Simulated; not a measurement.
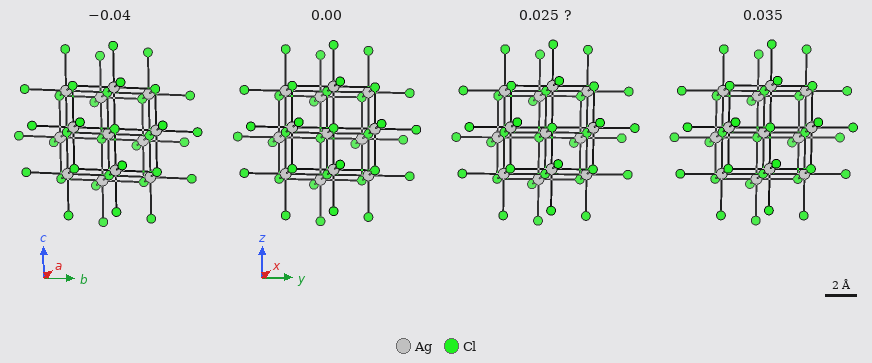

A scan of a crystal of AgCl (Fm-3m): the cell is strained in shear in the yz plane, with the atoms kept at their fractional coordinates. x, y and z are the Cartesian axes of the input. The picture is a ball-and-stick view of the conventional cell (4 times the calculation's cell), seen along the a axis, with a slight tilt. Lengths and directions refer to the drawn axes.

Computed with DFT PBE, scalar-relativistic, plane waves, PAW. Settings: plane-wave cutoff 420 eV; k-point mesh 8 × 8 × 8; occupations gaussian; smearing width 0.05 eV; no spin polarisation. Energies (free energies at the smearing named) are counted from the cell as listed in its source, which wasn't relaxed.

```json
{"engineering shear strain": "−0.040", "energy change (meV/atom)": "0.65"}
{"engineering shear strain": "−0.020", "energy change (meV/atom)": "0.16"}
{"engineering shear strain": "0.000", "energy change (meV/atom)": "0.00"}
{"engineering shear strain": "0.005", "energy change (meV/atom)": "0.01"}
{"engineering shear strain": "0.010", "energy change (meV/atom)": "0.04"}
{"engineering shear strain": "0.015", "energy change (meV/atom)": "0.09"}
{"engineering shear strain": "0.025", "energy change (meV/atom)": "?"}
{"engineering shear strain": "0.030", "energy change (meV/atom)": "0.37"}
{"engineering shear strain": "0.035", "energy change (meV/atom)": "0.50"}
```

### One row is withheld. What is its energy?

A straight line between the two neighbours gives 0.28 meV/atom. A cubic through the four nearest rows (0.010, 0.015, 0.030, 0.035) gives, with Lagrange weights, (−0.2000)(0.04) + (0.5000)(0.09) + (1.0000)(0.37) + (−0.3000)(0.50) = 0.26 meV/atom. The calculation gives 0.25 meV/atom, so the cubic is 0.01 meV/atom too high and the straight line 0.03 meV/atom too high, as the curve bends upwards here.

The whole profile:

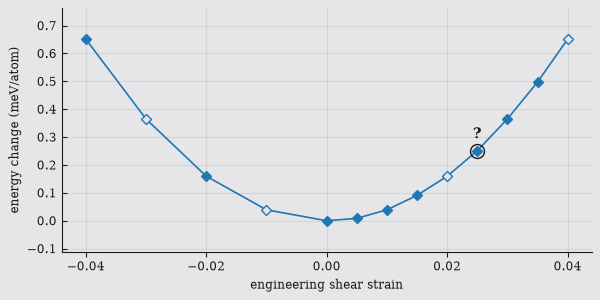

Time and hardware: 9 of the runs behind this (PBE single point; inputs of 2 atoms) needed 2.8 to 4.3 s of wall time each (median 4 s), on one thread of Arm Neoverse N1 (where recorded). Launch command of the longest: `dft run input.yaml --threads 1 --pin off --max-ram 1228MiB --backend cpu --events-out ev --progress --plain --runs-dir out`. Some hosts were shared, so the times are rough. The program was a development build.
